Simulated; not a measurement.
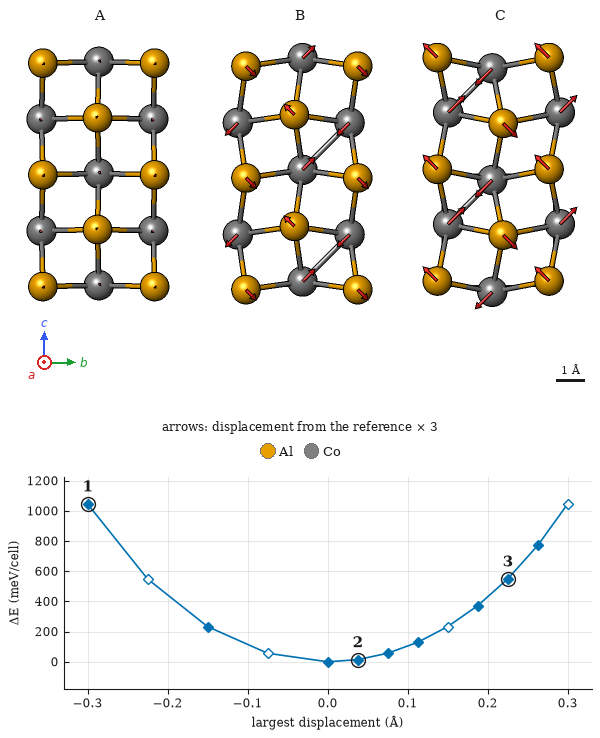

Crystalline AlCo (Pm-3m): a normal mode of wave vector (0, 1/2, 1/2) of the primitive cell, folded into a doubled cell, (one arbitrary combination within a set of 2 degenerate modes) is frozen in with the cell fixed, the amplitude being the largest displacement of an atom. The frames are shuffled; the numbered points of the plot belong to them. Hollow markers are points alike by symmetry, not computed again. Style: ball-and-stick. Shown: the cell of the calculation, repeated 3 × 1 × 2 with one cell outlined, along the a axis. Red arrows: displacements from the reference.

Computed with DFT PBE, scalar-relativistic, plane waves, PAW. Settings: plane-wave cutoff 420 eV; k-point mesh 22 × 16 × 16; occupations gaussian; smearing width 0.15 eV; no spin polarisation. Energies (free energies at the smearing named) are counted from the relaxed crystal.

Question: Match the frames to the points.

Answer: Point 1 is frame C (the amplitude −0.30 Å, 1047 meV/cell); 2 is frame A (the amplitude 0.0375 Å, 14 meV/cell); 3 is frame B (the amplitude 0.225 Å, 549 meV/cell). The harmonic wavenumber of the mode is 186 cm⁻¹, a stable vibration. The lowest computed point lies at the amplitude 0.00 Å (0 meV/cell). The well is symmetric. At the highest point the shortest interatomic distance is 2.25 Å, against 2.47 Å in the reference.

Limits of the set-up: an element that often carries a moment was run without spin polarisation.

Wall time of the runs, where recorded: PBE single point (9 runs, 4 atoms), 27 to 57 s each; PBE phonon run, 5.1 min. They ran on 2 threads of AMD EPYC 7571. Launch command: `dft run input.yaml --threads 2 --pin off --max-ram 5120MiB --backend cpu --events-out ev --progress --plain --runs-dir out`. The times give a sense of scale, and aren't a controlled comparison. The hosts were shared with other jobs. The program was a development build.
